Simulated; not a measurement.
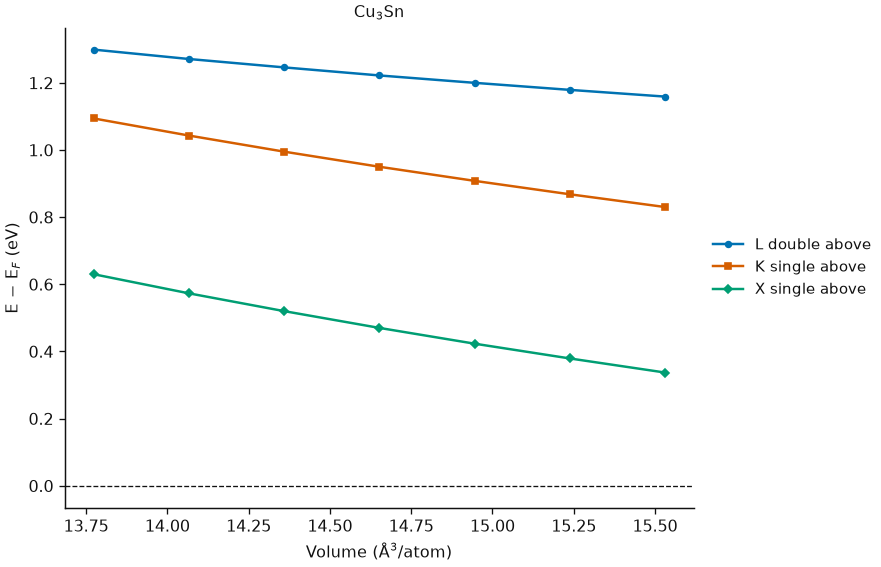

Levels at named k points against volume, from the Fermi level of each run. Each is named by its point, its degeneracy (spin aside) and its side of the Fermi level at the middle volume, where it is the nearest level on that side.

System: Cu₃Sn, space group Fm-3m (No. 225), 4 atoms in the primitive cell. The cell is scaled at fixed shape and fractional positions; at the middle volume, cubic a = 6.166 Å. Computed with an electronic-structure code: r2SCAN, built-in PAW, no spin polarisation, no spin-orbit coupling, 8×8×8 k mesh, 500 eV cutoff, Fermi-Dirac smearing of 0.05 eV.

### How does each level move against the Fermi level from 13.77 Å³/atom to 15.53 Å³/atom?

L double above goes from +1.30 to +1.16 eV, K single above goes from +1.09 to +0.83 eV and X single above goes from +0.63 to +0.34 eV.

### Does any of these levels cross the Fermi level?

No: each stays on its side over the whole range; the nearest approach is 0.34 eV.

| volume | L double above (eV) | K single above (eV) | X single above (eV) |
| --- | --- | --- | --- |
| 13.77 Å³/atom | 1.30 | 1.09 | 0.63 |
| 14.07 Å³/atom | 1.27 | 1.04 | 0.57 |
| 14.36 Å³/atom | 1.25 | 0.99 | 0.52 |
| 14.65 Å³/atom | 1.22 | 0.95 | 0.47 |
| 14.95 Å³/atom | 1.20 | 0.91 | 0.42 |
| 15.24 Å³/atom | 1.18 | 0.87 | 0.38 |
| 15.53 Å³/atom | 1.16 | 0.83 | 0.34 |

Spin-orbit coupling is left out, which matters for Sn. The PAW data sets were made with another functional. The cell comes from a database of computed structures, and whether it is the stable form of this composition wasn't checked. The Fermi level is that of this mesh and smearing. The pressure runs from 3 to −10 GPa along the series.

Run times: 7 timed runs behind this (r2SCAN single point; inputs of 4 atoms) took 4.6 to 6.7 s of wall time each (median 5.5 s), on 2 threads of Arm Neoverse V2. Launch command: `dft run input.yaml --threads 2 --pin off --max-ram 5632MiB --backend cpu --events-out ev --progress --plain --runs-dir out`. The hosts were shared with other jobs. The program was a development build.
